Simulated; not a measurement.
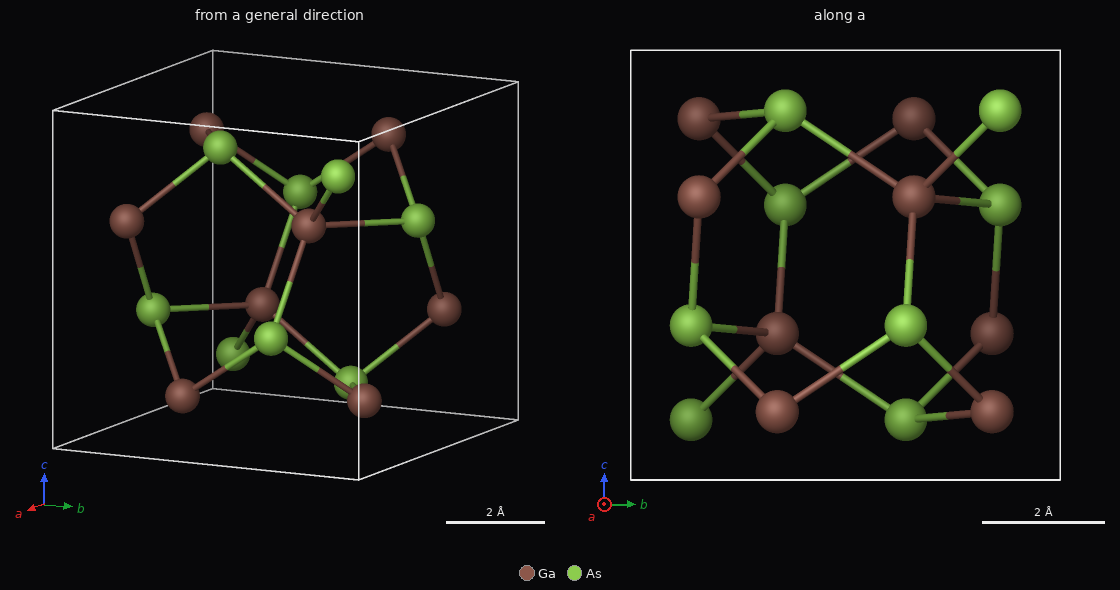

The image is a ball-and-stick drawing of a crystal, viewed from a general direction and along the a axis. One conventional unit cell is framed, with atoms on its boundary repeated.

Lattice: a = 7.05 Å, b = 7.05 Å, c = 7.05 Å, α = 90.00°, β = 90.00°, γ = 90.00°.

Bonds shown: As–Ga up to 3.09 Å (cut-off distances).

Work out the formula from the picture.

Answer. GaAs. The cell holds 8 Ga, 8 As, counting shared atoms by their share.

State the space group and its number.

Answer. Pa-3 (No. 205), with Ga on 8c and As on 8c.

Give the coordination environment of Ga.

Answer. Each Ga has four As in a distorted tetrahedral arrangement at about 2.4 to 2.5 Å.

How do the bonded atoms link up through the crystal?

Answer. The bonds build a three-dimensional framework.

The model was built from a structure listed in the Materials Project. Atoms and cell were optimised with DFT PBE, scalar-relativistic, plane waves, PAW.

Cost: the PBE cell relaxation behind this (16 atoms in its input) needed 4.2 min (wall time) on one thread of Arm Neoverse V2, with a peak memory of 1.1 GiB. The host was shared with other jobs. The program was a development build.
